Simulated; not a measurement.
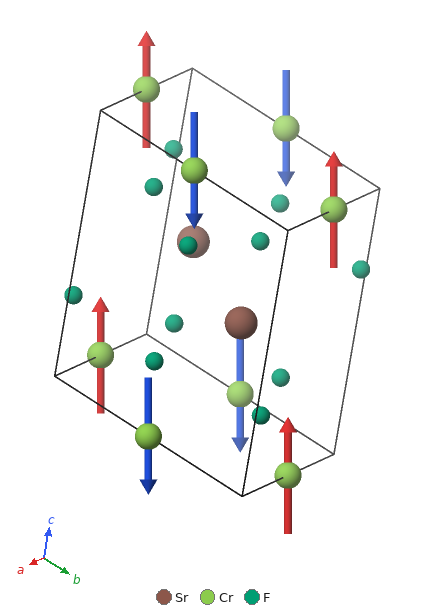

A spheres-only rendering, viewed slightly off an axis. Atoms at the boundary of the cell (the run's own, in a reduced setting) (the box) are drawn once for each face, edge or corner they touch. Arrows are the site magnetic moments above 0.25 μB (those induced on non-metal atoms are left out); longer means larger, and red and blue are up and down (without spin-orbit coupling the axis itself is arbitrary).

This is one of several states within 2 meV/atom of each other for SrCrF$_{4}$. Calculation details: unnamed code, DFT, PAW plane waves, r2SCAN; a cutoff energy of 500 eV, k-points about 0.31 Å⁻¹ apart, Fermi-Dirac smearing of 0.1 eV, collinear spins.

Q: Read the magnetic state from the picture.

A: Antiferromagnetic (within this cell). Site moments: 1 Cr +3.1 μB and 1 Cr −3.1 μB. The net spin moment of the whole cell is 0.0 μB.

The geometry is that of a structure as deposited in the Crystallography Open Database, scaled to 104.3 % of the listed volume, without relaxation. The program was used for an electronic-structure calculation on it.

At this level of theory the cell isn't at rest (stretched, at -4 GPa), so its distances can differ from those at equilibrium, the more so the softer the solid, and its magnetic state may change on relaxation.

Run time: the run behind this (12 atoms in its input) took 2.1 min of wall time on 2 threads (processor not recorded). The program was a development build.
